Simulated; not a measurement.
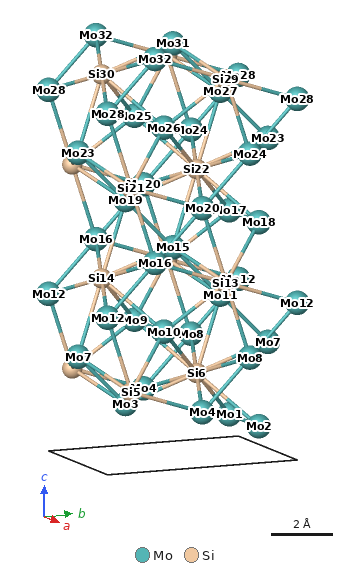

This is the input geometry for a relaxation of a slab of composition SiMo3 (cut from the Pm-3n phase). Style: ball-and-stick. Shown: the cell of the calculation, outlined in the plane, without the vacuum (origin shifted), slightly off an axis.

Case: (1 1 0) slab, atoms relaxed. The slab is the (1 1 0) face of SiMo3.

Computed with an electronic-structure code, DFT PBEsol, scalar-relativistic, plane waves, PAW.

Input
```yaml
crystal:
  lattice:
    - [4.8615851673, 0.0, 0.0]
    - [0.0, 6.8753196783, 0.0]
    - [0.0, 0.0, 27.8912243967]
  atoms:
    - { symbol: Mo, position: [0.25, 0.25, 0.2689017841] }
    - { symbol: Mo, position: [0.75, 0.25, 0.2689017841] }
    - { symbol: Mo, position: [0.5, 0.625, 0.2997148795] }
    - { symbol: Mo, position: [0.0, 0.875, 0.2997148795] }
    - { symbol: Si, position: [0.0, 0.5, 0.330527975] }
    - { symbol: Si, position: [0.5, 0.0, 0.330527975] }
    - { symbol: Mo, position: [0.5, 0.375, 0.3613410704] }
    - { symbol: Mo, position: [0.0, 0.125, 0.3613410704] }
    - { symbol: Mo, position: [0.25, 0.75, 0.3921541659] }
    - { symbol: Mo, position: [0.75, 0.75, 0.3921541659] }
    - { symbol: Mo, position: [0.5, 0.125, 0.4229672614] }
    - { symbol: Mo, position: [0.0, 0.375, 0.4229672614] }
    - { symbol: Si, position: [0.0, 0.0, 0.4537803568] }
    - { symbol: Si, position: [0.5, 0.5, 0.4537803568] }
    - { symbol: Mo, position: [0.5, 0.875, 0.4845934523] }
    - { symbol: Mo, position: [0.0, 0.625, 0.4845934523] }
    - { symbol: Mo, position: [0.25, 0.25, 0.5154065477] }
    - { symbol: Mo, position: [0.75, 0.25, 0.5154065477] }
    - { symbol: Mo, position: [0.5, 0.625, 0.5462196432] }
    - { symbol: Mo, position: [0.0, 0.875, 0.5462196432] }
    - { symbol: Si, position: [0.0, 0.5, 0.5770327386] }
    - { symbol: Si, position: [0.5, 0.0, 0.5770327386] }
    - { symbol: Mo, position: [0.5, 0.375, 0.6078458341] }
    - { symbol: Mo, position: [0.0, 0.125, 0.6078458341] }
    - { symbol: Mo, position: [0.25, 0.75, 0.6386589296] }
    - { symbol: Mo, position: [0.75, 0.75, 0.6386589296] }
    - { symbol: Mo, position: [0.5, 0.125, 0.669472025] }
    - { symbol: Mo, position: [0.0, 0.375, 0.669472025] }
    - { symbol: Si, position: [0.0, 0.0, 0.7002851205] }
    - { symbol: Si, position: [0.5, 0.5, 0.7002851205] }
    - { symbol: Mo, position: [0.5, 0.875, 0.7310982159] }
    - { symbol: Mo, position: [0.0, 0.625, 0.7310982159] }
basis:
  ecutwfc: 420
kpoints:
  mp_grid: { grid: [7, 5, 1] }
hamiltonian:
  xc: pbesol
scf:
  occupations: { method: gaussian, width: 0.1 }
output:
  forces: true
  eigenvalues: true
  write_density: true
  write_potential: true
  elf: true
  volumetric_format: npy
relax:
  adjacent_minimum: "off"
  f_tol: 0.02
  max_steps: 60
efield:
  axis: 3
  dipole_correction: true
  ramp_width: 0.04
```

Run as
```bash
dft run input.yaml --threads 4 --pin off --max-ram 10240MiB --backend cpu --events-out ev --progress --plain --runs-dir out
```

> Predict the outcome.

The largest moves, 0.28 Å, are those of Mo31 and Mo32. Mo32 goes at 50° to the normal (−c side). By element the largest moves are Mo 0.28 Å, Si 0.12 Å. The lattice vectors keep their values. Near-neighbour distances that change, for instance: Mo31–Mo32 2.977 → 2.749 Å, Si29–Mo32 2.718 → 2.506 Å, Mo3–Si6 2.718 → 2.559 Å, Mo1–Mo7 2.977 → 2.820 Å. Among the angles between lasting bonds that change: Si5–Mo1–Si6 101.5° → 113.6°, Mo28–Mo32–Si29 116.6° → 125.2°, Si30–Mo27–Mo31 116.6° → 124.3°. The energy falls by 1.456 eV per cell of the calculation in 5 accepted moves (6 points after the start). The largest force component goes from 1.9 to 0.0097 eV/Å. 1 step only repeated the SCF at the same geometry. The run took 13 min on 4 threads of Arm Neoverse V2, on a shared host, peak memory 4.6 GiB.

Step by step:

```tsv
step	E − E(0), meV/atom	largest force component, eV/Å	note
0	0.00	1.9131	
1	-39.68	0.5520	
2	-44.58	0.2229	
3	-45.26	0.1894	
4	-45.42	0.0950	
5	-45.50	0.0096	
6	-45.50	0.0097	same geometry, SCF repeated
```

The end point in the same view:

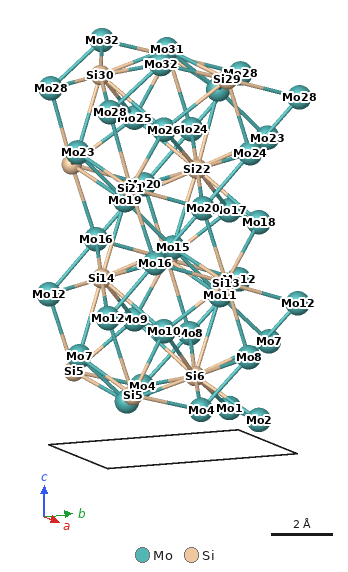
